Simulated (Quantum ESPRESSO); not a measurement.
Electronic-structure run of YSb (part 1 of 2)

YSb (Fm-3m, 2 atoms in the cell), computed with Kohn-Sham DFT of a periodic cell, LDA, GBRV 1.5 LDA, no spin polarisation (Quantum ESPRESSO 7.5).

The structure derives from an entry of the Crystallography Open Database.

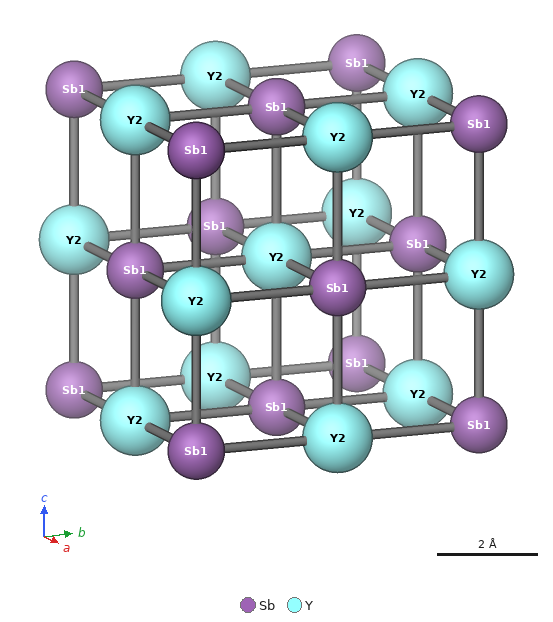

*The input geometry (ball-and-stick view of the cell 4 times as large as that of the calculation, set on its symmetry axes, seen slightly off an axis; atoms are numbered from 1 in the order of the input).*

Near neighbours in the crystal (not all of them lie inside the picture): Sb has 6 Y at 3.09 to 3.10 Å; Y has 6 Sb at 3.09 to 3.10 Å.

Results in brief

- outcome: converged
- space group (tolerance 0.01 Å): Fm-3m (225)
- electrons treated: 26
- free energy: −3776.5097 eV
- Fermi energy of the self-consistent step: 9.896 eV
- gap on the k-point mesh: none (metallic)
- pressure: −4.03 GPa
- largest force (length of the vector): under 0.001 eV/Å
- hardware: 2 threads of Arm Neoverse V2, 24 GiB of memory available, shared host
- wall time: 42 s (CPU time 84 s)
- peak memory: 0.28 GiB

The input
```
&CONTROL
  calculation = 'scf'
  prefix = 'pwscf'
  outdir = './tmp'
  pseudo_dir = './pseudo'
  tprnfor = .true.
  tstress = .true.
  disk_io = 'low'
/
&SYSTEM
  ibrav = 0
  nat = 2
  ntyp = 2
  ecutwfc = 45
  ecutrho = 360
  nbnd = 20
  occupations = 'smearing'
  smearing = 'fd'
  degauss = 0.00367493
/
&ELECTRONS
  conv_thr = 4d-10
  electron_maxstep = 120
  mixing_beta = 0.5
/
ATOMIC_SPECIES
Sb   121.7600 sb_lda_v1.4.uspp.F.UPF
Y     88.9058 y_lda_v1.4.uspp.F.UPF
CELL_PARAMETERS angstrom
   0.0000000000    3.0950000000    3.0950000000
   3.0950000000    0.0000000000    3.0950000000
   3.0950000000    3.0950000000    0.0000000000
ATOMIC_POSITIONS crystal
Sb     0.0000000000    0.0000000000    0.0000000000
Y      0.5000000000    0.5000000000    0.5000000000
K_POINTS automatic
8 8 8 0 0 0
```

File bands.in
```
&CONTROL
  calculation = 'bands'
  prefix = 'pwscf'
  outdir = './tmp'
  pseudo_dir = './pseudo'
  disk_io = 'low'
  verbosity = 'high'
/
&SYSTEM
  ibrav = 0
  nat = 2
  ntyp = 2
  ecutwfc = 45
  ecutrho = 360
  nbnd = 20
  occupations = 'smearing'
  smearing = 'fd'
  degauss = 0.00367493
/
&ELECTRONS
  conv_thr = 1d-08
  electron_maxstep = 120
  mixing_beta = 0.5
  diago_full_acc = .true.
  startingwfc = 'random'
/
ATOMIC_SPECIES
Sb   121.7600 sb_lda_v1.4.uspp.F.UPF
Y     88.9058 y_lda_v1.4.uspp.F.UPF
CELL_PARAMETERS angstrom
   0.0000000000    3.0950000000    3.0950000000
   3.0950000000    0.0000000000    3.0950000000
   3.0950000000    3.0950000000    0.0000000000
ATOMIC_POSITIONS crystal
Sb     0.0000000000    0.0000000000    0.0000000000
Y      0.5000000000    0.5000000000    0.5000000000
K_POINTS crystal
60
 0.0000000000  0.0000000000  0.0000000000 1
 0.0625000000  0.0000000000  0.0625000000 1
 0.1250000000  0.0000000000  0.1250000000 1
 0.1875000000  0.0000000000  0.1875000000 1
 0.2500000000  0.0000000000  0.2500000000 1
 0.3125000000  0.0000000000  0.3125000000 1
 0.3750000000  0.0000000000  0.3750000000 1
 0.4375000000  0.0000000000  0.4375000000 1
 0.5000000000  0.0000000000  0.5000000000 1
 0.5000000000  0.0625000000  0.5625000000 1
 0.5000000000  0.1250000000  0.6250000000 1
 0.5000000000  0.1875000000  0.6875000000 1
 0.5000000000  0.2500000000  0.7500000000 1
 0.4375000000  0.3125000000  0.7500000000 1
 0.3750000000  0.3750000000  0.7500000000 1
 0.3375000000  0.3375000000  0.6750000000 1
 0.3000000000  0.3000000000  0.6000000000 1
 0.2625000000  0.2625000000  0.5250000000 1
 0.2250000000  0.2250000000  0.4500000000 1
 0.1875000000  0.1875000000  0.3750000000 1
 0.1500000000  0.1500000000  0.3000000000 1
 0.1125000000  0.1125000000  0.2250000000 1
 0.0750000000  0.0750000000  0.1500000000 1
 0.0375000000  0.0375000000  0.0750000000 1
 0.0000000000  0.0000000000  0.0000000000 1
 0.0625000000  0.0625000000  0.0625000000 1
 0.1250000000  0.1250000000  0.1250000000 1
 0.1875000000  0.1875000000  0.1875000000 1
 0.2500000000  0.2500000000  0.2500000000 1
 0.3125000000  0.3125000000  0.3125000000 1
 0.3750000000  0.3750000000  0.3750000000 1
 0.4375000000  0.4375000000  0.4375000000 1
 0.5000000000  0.5000000000  0.5000000000 1
 0.5250000000  0.4500000000  0.5250000000 1
 0.5500000000  0.4000000000  0.5500000000 1
 0.5750000000  0.3500000000  0.5750000000 1
 0.6000000000  0.3000000000  0.6000000000 1
 0.6250000000  0.2500000000  0.6250000000 1
 0.5833333333  0.2500000000  0.6666666667 1
 0.5416666667  0.2500000000  0.7083333333 1
 0.5000000000  0.2500000000  0.7500000000 1
 0.5000000000  0.2857142857  0.7142857143 1
 0.5000000000  0.3214285714  0.6785714286 1
 0.5000000000  0.3571428571  0.6428571429 1
 0.5000000000  0.3928571429  0.6071428571 1
 0.5000000000  0.4285714286  0.5714285714 1
 0.5000000000  0.4642857143  0.5357142857 1
 0.5000000000  0.5000000000  0.5000000000 1
 0.4821428571  0.4821428571  0.5357142857 1
 0.4642857143  0.4642857143  0.5714285714 1
 0.4464285714  0.4464285714  0.6071428571 1
 0.4285714286  0.4285714286  0.6428571429 1
 0.4107142857  0.4107142857  0.6785714286 1
 0.3928571429  0.3928571429  0.7142857143 1
 0.3750000000  0.3750000000  0.7500000000 1
 0.6250000000  0.2500000000  0.6250000000 1
 0.5937500000  0.1875000000  0.5937500000 1
 0.5625000000  0.1250000000  0.5625000000 1
 0.5312500000  0.0625000000  0.5312500000 1
 0.5000000000  0.0000000000  0.5000000000 1
```

Launched with:
```bash
OMP_NUM_THREADS=1 mpirun -n 2 pw.x -nk 2 -in pw.in > pw.out
OMP_NUM_THREADS=1 mpirun -n 2 pw.x -nk 2 -in bands.in > bands.out
```

Output
```
This program is part of the open-source Quantum ESPRESSO suite
     for quantum simulation of materials; please cite
         "P. Giannozzi et al., J. Phys.:Condens. Matter 21 395502 (2009);
         "P. Giannozzi et al., J. Phys.:Condens. Matter 29 465901 (2017);
         "P. Giannozzi et al., J. Chem. Phys. 152 154105 (2020);
          URL
     in publications or presentations arising from this work. More details at

     Message from routine setup:
     using ibrav=0 with symmetry is DISCOURAGED, use correct ibrav instead

     K-points division:     npool     =       2
     Subspace diagonalization in iterative solution of the eigenvalue problem:
     a serial algorithm will be used

     G-vector sticks info
     --------------------
     sticks:   dense  smooth     PW     G-vecs:    dense   smooth      PW
     Sum        1675     847    253                45863    16361    2733

     Using Slab Decomposition

     bravais-lattice index     =            0
     lattice parameter (alat)  =       8.2713  a.u.
     unit-cell volume          =     400.1369 (a.u.)^3
     number of atoms/cell      =            2
     number of atomic types    =            2
     number of electrons       =        26.00
     number of Kohn-Sham states=           20
     kinetic-energy cutoff     =      45.0000  Ry
     charge density cutoff     =     360.0000  Ry
     scf convergence threshold =      4.0E-10
     mixing beta               =       0.5000
     number of iterations used =            8  plain     mixing
     Exchange-correlation=  SLA  PZ   NOGX NOGC
                           (   1   1   0   0   0   0   0)

     celldm(1)=   8.271314  celldm(2)=   0.000000  celldm(3)=   0.000000
     celldm(4)=   0.000000  celldm(5)=   0.000000  celldm(6)=   0.000000

     crystal axes: (cart. coord. in units of alat)
               a(1) = (   0.000000   0.707107   0.707107 )
               a(2) = (   0.707107   0.000000   0.707107 )
               a(3) = (   0.707107   0.707107   0.000000 )

     reciprocal axes: (cart. coord. in units 2 pi/alat)
               b(1) = ( -0.707107  0.707107  0.707107 )
               b(2) = (  0.707107 -0.707107  0.707107 )
               b(3) = (  0.707107  0.707107 -0.707107 )

     PseudoPot. # 1 for Sb read from file:
     sb_lda_v1.4.uspp.F.UPF
     Pseudo is Ultrasoft + core correction, Zval = 15.0
     Generated by new atomic code, or converted to UPF format
     Using radial grid of  891 points,  6 beta functions with:
                l(1) =   0
                l(2) =   0
                l(3) =   1
                l(4) =   1
                l(5) =   2
                l(6) =   2
     Q(r) pseudized with  8 coefficients,  rinner =    1.350   1.350   1.350
                                                       1.350   1.350

     PseudoPot. # 2 for Y  read from file:
     y_lda_v1.4.uspp.F.UPF
     Pseudo is Ultrasoft + core correction, Zval = 11.0
     Generated by new atomic code, or converted to UPF format
     Using radial grid of  885 points,  6 beta functions with:
                l(1) =   0
                l(2) =   0
                l(3) =   1
                l(4) =   1
                l(5) =   2
                l(6) =   2
     Q(r) pseudized with  8 coefficients,  rinner =    1.200   1.200   1.200
                                                       1.200   1.200

     atomic species   valence    mass     pseudopotential
     Sb               15.00   121.76000     Sb( 1.00)
     Y                11.00    88.90580     Y ( 1.00)

     48 Sym. Ops., with inversion, found

   Cartesian axes

     site n.     atom                  positions (alat units)
         1        Sb     tau(   1) = (   0.0000000   0.0000000   0.0000000  )
         2        Y      tau(   2) = (   0.7071068   0.7071068   0.7071068  )

     number of k points=    29  Fermi-Dirac smearing, width (Ry)=  0.0037
                       cart. coord. in units 2pi/alat
        k(    1) = (   0.0000000   0.0000000   0.0000000), wk =   0.0039062
        k(    2) = (   0.0883883   0.0883883  -0.0883883), wk =   0.0312500
        k(    3) = (   0.1767767   0.1767767  -0.1767767), wk =   0.0312500
        k(    4) = (   0.2651650   0.2651650  -0.2651650), wk =   0.0312500
        k(    5) = (  -0.3535534  -0.3535534   0.3535534), wk =   0.0156250
        k(    6) = (   0.1767767   0.0000000   0.0000000), wk =   0.0234375
        k(    7) = (   0.2651650   0.0883883  -0.0883883), wk =   0.0937500
        k(    8) = (   0.3535534   0.1767767  -0.1767767), wk =   0.0937500
        k(    9) = (  -0.2651650  -0.4419417   0.4419417), wk =   0.0937500
        k(   10) = (  -0.1767767  -0.3535534   0.3535534), wk =   0.0937500
        k(   11) = (  -0.0883883  -0.2651650   0.2651650), wk =   0.0937500
        k(   12) = (   0.0000000  -0.1767767   0.1767767), wk =   0.0468750
        k(   13) = (   0.3535534   0.0000000   0.0000000), wk =   0.0234375
        k(   14) = (   0.4419417   0.0883883  -0.0883883), wk =   0.0937500
        k(   15) = (  -0.1767767  -0.5303301   0.5303301), wk =   0.0937500
        k(   16) = (  -0.0883883  -0.4419417   0.4419417), wk =   0.0937500
        k(   17) = (   0.0000000  -0.3535534   0.3535534), wk =   0.0468750
        k(   18) = (   0.5303301  -0.0000000   0.0000000), wk =   0.0234375
        k(   19) = (  -0.0883883  -0.6187184   0.6187184), wk =   0.0937500
        k(   20) = (   0.0000000  -0.5303301   0.5303301), wk =   0.0468750
        k(   21) = (  -0.7071068   0.0000000   0.0000000), wk =   0.0117188
        k(   22) = (   0.3535534   0.1767767   0.0000000), wk =   0.0937500
        k(   23) = (  -0.2651650  -0.4419417   0.6187184), wk =   0.1875000
        k(   24) = (  -0.1767767  -0.3535534   0.5303301), wk =   0.0937500
        k(   25) = (  -0.1767767  -0.5303301   0.7071068), wk =   0.0937500
        k(   26) = (  -0.0883883  -0.4419417   0.6187184), wk =   0.1875000
        k(   27) = (   0.0000000  -0.3535534   0.5303301), wk =   0.0937500
        k(   28) = (  -0.7071068   0.1767767  -0.0000000), wk =   0.0468750
        k(   29) = (  -0.7071068   0.3535534   0.0000000), wk =   0.0234375

     Dense  grid:    45863 G-vectors     FFT dimensions: (  50,  50,  50)

     Smooth grid:    16361 G-vectors     FFT dimensions: (  36,  36,  36)

     Check: negative core charge=   -0.000002

     Initial potential from superposition of free atoms

     starting charge      24.9962, renormalised to      26.0000
     Starting wfcs are   22 randomized atomic wfcs

     Self-consistent Calculation

     iteration #  1     ecut=    45.00 Ry     beta= 0.50
     Davidson diagonalization with overlap
     ethr =  1.00E-02,  avg # of iterations =  4.1

     total energy              =    -277.49583076 Ry
     estimated scf accuracy    <       0.42603585 Ry

     iteration #  2     ecut=    45.00 Ry     beta= 0.50
     Davidson diagonalization with overlap
     ethr =  1.64E-03,  avg # of iterations =  2.1

     total energy              =    -277.56407822 Ry
     estimated scf accuracy    <       0.01777540 Ry

     iteration #  3     ecut=    45.00 Ry     beta= 0.50
     Davidson diagonalization with overlap
     ethr =  6.84E-05,  avg # of iterations =  4.8

     total energy              =    -277.56807216 Ry
     estimated scf accuracy    <       0.00177838 Ry

     iteration #  4     ecut=    45.00 Ry     beta= 0.50
     Davidson diagonalization with overlap
     ethr =  6.84E-06,  avg # of iterations =  4.0

     total energy              =    -277.56831587 Ry
     estimated scf accuracy    <       0.00035152 Ry
```
